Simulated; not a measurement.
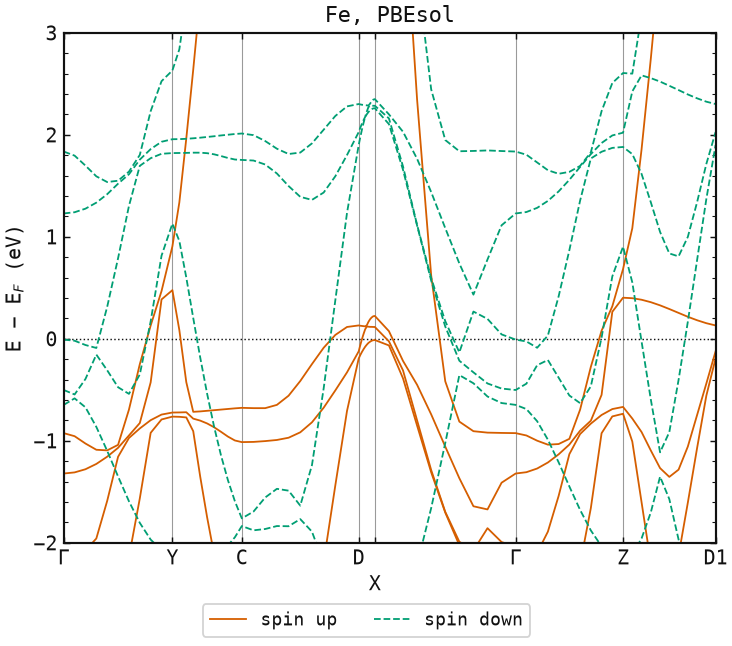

Write a caption that states what the plot shows.

Band structure of Fe, space group Fmmm (No. 69), close to I4/mmm, 1 atom in the primitive cell (a = 2.76 Å, b = 2.47 Å, c = 2.45 Å, α = 68.26°, β = 56.19°, γ = 55.55°). Computed with an electronic-structure code: PBEsol, all-electron LAPW, collinear spin, ferromagnetic start, no spin-orbit coupling, 13×13×13 k mesh, Fermi-Dirac smearing of 0.05 eV. Energies are counted from the Fermi level. The path runs straight from each named point to the next.

A metal: bands cross the Fermi level along this path. At D the nearest levels lie 0.12 eV below and 0.13 eV above the Fermi level.

The run ends ferromagnetic, with 2.17 μB a cell. The cell is at −11 GPa in this functional. Bands are joined in order of energy, so crossings between the computed points show as kinks or gaps. In reduced coordinates of the cell that was run, Y is (0.5, 0, 0.5), C is (0.5, 0.246, 0.746), D is (0.074, 0.5, 0.574), X is (0, 0.5, 0.5), Z is (0.5, 0.5, 0) and D1 is (0.926, 0.5, 0.426).

Run time: the PBEsol band structure behind this took 38 s of wall time on 2 threads of AMD EPYC 7R43 (Zen 3), with a peak memory of 0.64 GiB. The command was `dft run input.yaml --threads 2 --pin off --max-ram 6144MiB --backend cpu --events-out ev --progress --plain --runs-dir out`. The host was shared with other jobs. The program was a development build.
